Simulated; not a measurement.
Ta

Input file:

```
crystal:
  lattice:
    - [0.0, 2.11, 2.11]
    - [2.11, 0.0, 2.11]
    - [2.11, 2.11, 0.0]
  atoms:
    - { symbol: Ta, position: [0.0, 0.0, 0.0] }
kpoints:
  mp_grid: { grid: [15, 15, 15] }
scf:
  occupations: { method: fermi_dirac, width: 0.08 }
hamiltonian:
  xc: pbe
  pseudopotentials: { kind: paw }
output:
  forces: true
  stress: true
  eigenvalues: true
  efg: { contact_densities: true }
  write_density: true
  write_potential: true
  elf: true
  volumetric_format: npy
basis:
  ecutwfc: 600
```

Command:

```sh
dft run input.yaml --threads 1 --pin off --max-ram 2048MiB --backend cpu --events-out ev --progress --plain --runs-dir out
```

Below, planes, directions and counts refer to the conventional cell (a = 4.22 Å, b = 4.22 Å, c = 4.22 Å, α = 90.00°, β = 90.00°, γ = 90.00°).

Space group Fm-3m; computed without spin polarisation.

These are results of DFT, PBE, PAW with the program's default frozen-core files, scalar-relativistic, not measurements.

### What can the converged valence pseudo-density and electron localisation function tell about the bonding?

Ta–Ta (2.98 Å): ρ at the midpoint is about 0.27 e/Å³; the ELF is about 0.30 at the midpoint.

### Metal or insulator at this level of theory?

It has no gap at the Fermi level at this level of theory.

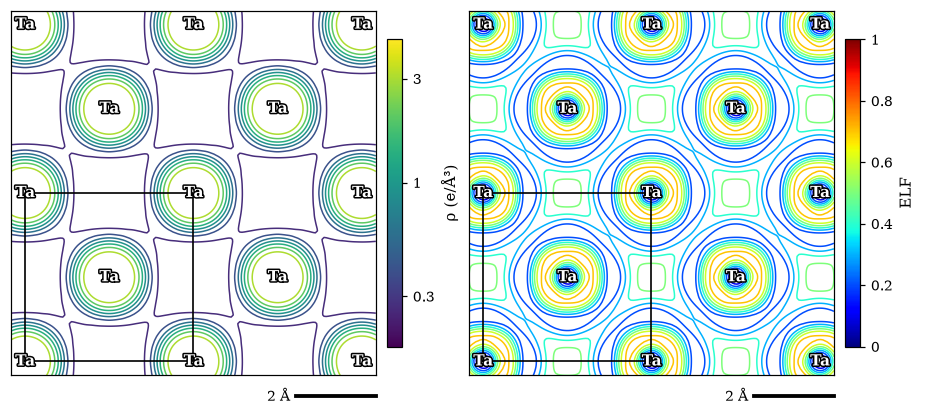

Computed valence pseudo-density and electron localisation function on the (010) plane of the conventional cell, in this order. 

In a PAW calculation such maps are meaningful between the atoms, not at the nuclei.

The run behind this took 4.3 s of wall time on one thread of Arm Neoverse V1, with a peak memory of 0.37 GiB. The host was shared, and the program was a development build.
